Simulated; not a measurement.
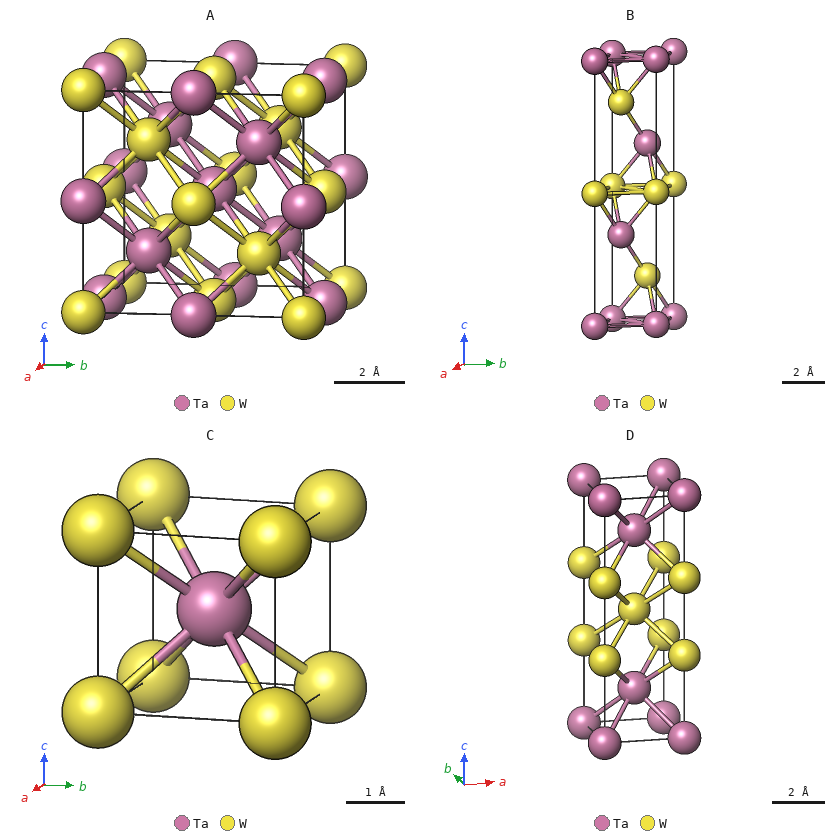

Four structures of TaW, each relaxed to rest (conventional cells in solid outline, small ones repeated, each panel with its own scale). Method: DFT PBE, scalar-relativistic, plane waves, PAW, without spin polarisation.

Question: What are the structures shown?

Answer: A: 16 atoms a cell on a face-centred cubic lattice, Fd-3m; B: 6 atoms a cell on a rhombohedral (trigonal R) lattice, R-3m; C: caesium chloride (CsCl, B2) type, Pm-3m; D: 6 atoms a cell on a primitive tetragonal lattice, P4/mmm.

Question: Which of these is lowest in energy, and how far above it do the others lie?

Answer: C, then A (+29 meV/atom), D (+40 meV/atom) and B (+426 meV/atom), energies at zero smearing.

Question: Collect the results in a table.

Answer:
| panel | structure | E − E(lowest) (meV/atom) | volume (Å³/atom) | gap (eV) |
| --- | --- | --- | --- | --- |
| C | Pm-3m | 0 | 17.0 | metal |
| A | Fd-3m | 29 | 17.0 | metal |
| D | P4/mmm | 40 | 17.1 | metal |
| B | R-3m | 426 | 17.6 | metal |

Some of these may be structure types tried for this composition rather than known phases, and the most stable form need not be among them. Gaps are taken on the k-mesh, the band path or extra points of each run.

Timing: 4 timed runs behind this (PBE cell relaxation; inputs of 2 to 6 atoms) needed 17 s to 5.4 min of wall time each, on 1 to 2 threads of various Intel Xeon processors. Launch command of the longest: `dft run input.yaml --threads 1 --pin off --max-ram 2560MiB --backend cpu --events-out ev --progress --plain --runs-dir out`. The hosts were shared, and the program was a development build.
